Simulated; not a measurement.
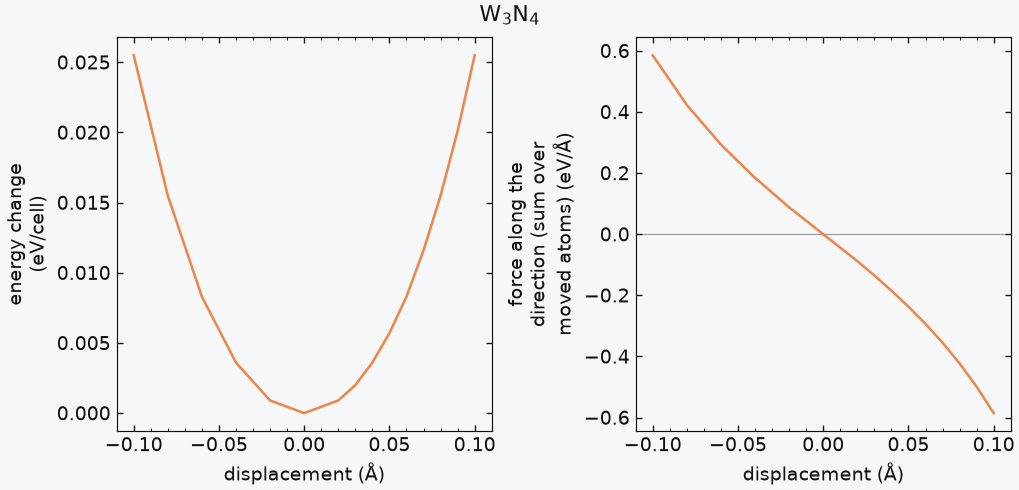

The picture above shows the energy change and force along the direction (sum over moved atoms) against displacement for W₃N₄, space group Pm-3m (No. 221).

The given structure:
```yaml
crystal:
  lattice:
    - [4.17987, 0.00000, 0.00000]
    - [0.00000, 4.17987, 0.00000]
    - [0.00000, 0.00000, 4.17987]
  atoms:
    - { symbol: W, position: [0.50000, 0.50000, 0.00000] }
    - { symbol: W, position: [0.00000, 0.50000, 0.50000] }
    - { symbol: W, position: [0.50000, 0.00000, 0.50000] }
    - { symbol: N, position: [0.50000, 0.50000, 0.50000] }
    - { symbol: N, position: [0.50000, 0.00000, 0.00000] }
    - { symbol: N, position: [0.00000, 0.50000, 0.00000] }
    - { symbol: N, position: [0.00000, 0.00000, 0.50000] }
```

How it was computed, with an electronic-structure code: one atom of a crystal moved along a line, all else fixed, by plane-wave density functional theory with PAW datasets, free energies less that of the undisturbed cell; scalar-relativistic. Level: PBEsol, no spin polarisation.

```
       setting                              value
   wave cutoff                             420 eV
        k mesh                           10×10×10
   occupations                           Gaussian
smearing width                            0.15 eV
       k shift             (0, 0, 0) (mesh steps)
         start                            relaxed
    moved atom                                  4
     direction  (0, 0, 1) (Cartesian unit vector)
```

The points at displacement −0.08, −0.04, 0.02, 0.06 and 0.1 follow from computed ones by symmetry.

### Does the undistorted structure sit at the bottom of the curve?

Yes: the energy rises on both sides of the starting structure, which is therefore a minimum along this path.

### How does the force along the direction (sum over moved atoms) vary with displacement?

It falls from 0.59 eV/Å at displacement −0.10 Å to −0.59 eV/Å at 0.10 Å, and changes sign near 0.00 Å.

The computed values:

```
displacement (Å)  energy change (eV/cell)  force along the direction (sum over moved atoms) (eV/Å)
           -0.10                   0.0255                                                     0.59
           -0.08                   0.0155                                                     0.42
           -0.06                   0.0083                                                     0.29
           -0.04                   0.0036                                                     0.18
           -0.02                   0.0009                                                     0.09
            0.00                   0.0000                                                     0.00
            0.02                   0.0009                                                    -0.09
            0.03                   0.0020                                                    -0.14
            0.04                   0.0036                                                    -0.18
            0.05                   0.0057                                                    -0.24
            0.06                   0.0083                                                    -0.29
            0.07                   0.0116                                                    -0.35
            0.08                   0.0155                                                    -0.42
            0.09                   0.0201                                                    -0.50
            0.10                   0.0255                                                    -0.59
```

Run times: 10 of the runs behind this (PBEsol single point; inputs of 7 atoms) took 3.6 to 14 s of wall time each (median 13 s), on 2 threads of Intel Xeon at 2.7 GHz. Launch command: `dft run input.yaml --threads 2 --pin off --max-ram 5120MiB --backend cpu --events-out ev --progress --plain --runs-dir out`. The hosts were shared with other jobs. The program was a development build.
